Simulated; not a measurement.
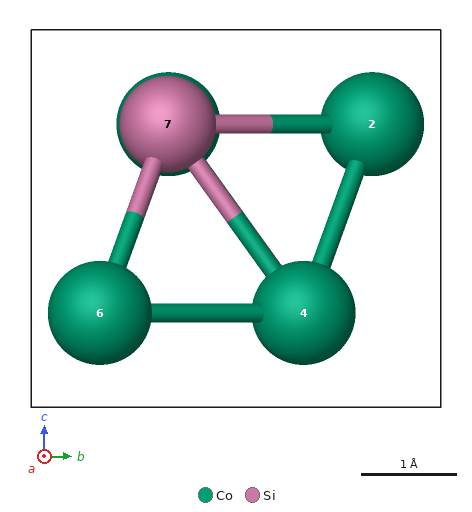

Starting structure of a crystal of Co₃Si (set up in P6_3/mmc). Style: ball-and-stick. Shown: the cell of the calculation, along the a axis.

Case: relaxed functional: PBEsol.

Computed with an electronic-structure code, DFT PBEsol, scalar-relativistic, plane waves, PAW.

Input
```yaml
crystal:
  lattice:
    - [4.976470242, 0.0, 0.0]
    - [-2.488235121, 4.3097496507, 0.0]
    - [0.0, 0.0, 3.972794]
  atoms:
    - { symbol: Co, position: [0.167472, 0.334944, 0.75], spin: 1.12 }
    - { symbol: Co, position: [0.665056, 0.832528, 0.75], spin: 1.12 }
    - { symbol: Co, position: [0.167472, 0.832528, 0.75], spin: 1.12 }
    - { symbol: Co, position: [0.832528, 0.665056, 0.25], spin: 1.12 }
    - { symbol: Co, position: [0.334944, 0.167472, 0.25], spin: 1.12 }
    - { symbol: Co, position: [0.832528, 0.167472, 0.25], spin: 1.12 }
    - { symbol: Si, position: [0.6666666667, 0.3333333333, 0.75] }
    - { symbol: Si, position: [0.3333333333, 0.6666666667, 0.25] }
basis:
  ecutwfc: 420
kpoints:
  mp_grid: { grid: [12, 12, 10] }
hamiltonian:
  xc: pbesol
scf:
  occupations: { method: gaussian, width: 0.1 }
output:
  forces: true
  stress: true
  eigenvalues: true
  populations: true
magnetization:
  spin_polarized: true
relax:
  adjacent_minimum: "off"
  f_tol: 0.01
  max_steps: 60
  cell: { stress_tol: 0.05 }
```

Command:
```bash
dft run input.yaml --threads 2 --pin off --max-ram 5120MiB --backend cpu --events-out ev --progress --plain --runs-dir out
```

Question: Predict the outcome.

Answer: The energy falls by 30.1 meV per atom in 7 accepted moves (10 points after the start). Largest force component: 0.094 eV/Å at the start, 0.00014 eV/Å at the end. Pressure: −8.09 GPa at the start and 0.00 GPa at the end. The line search rejected the trial step at point 3 of the run, counted from 0. At 2 points the geometry stayed and the basis and grid were re-selected for the new cell (energy shift of 0.4 meV per atom at most each time). The largest moves relative to the cell, 0.009 Å, are those of Co1, Co2, Co3, Co4, Co5 and Co6. Co1 goes along [−1 −2 0]. Si stays in place. The drawn cell changes as follows: a = b 4.976 → 4.889 Å (−1.8 %), c 3.973 → 3.904 Å (−1.7 %); the volume changes by −5.1 %. Among the contacts that change: Co1–Co2 2.500 → 2.441 Å, Co1–Co5 2.456 → 2.408 Å, Co1–Si7 2.488 → 2.445 Å, Co1–Si8 2.447 → 2.410 Å. The space group stays P6_3/mmc (No. 194). The program noted that the starting moments weren't kept. Cost: 13 min on 2 threads of Intel(R) Xeon(R) Processor @ 2.70GHz, on a shared host, peak memory 1.2 GiB.

The end point in the same view:

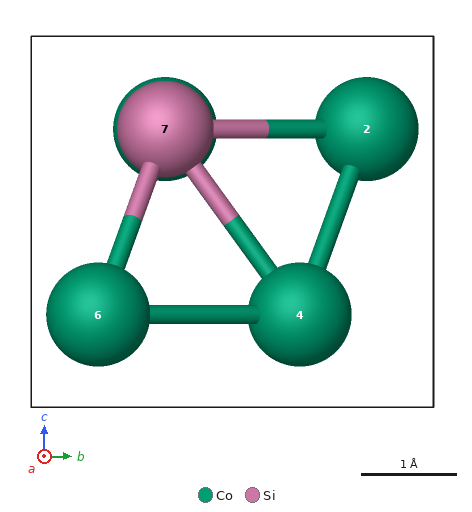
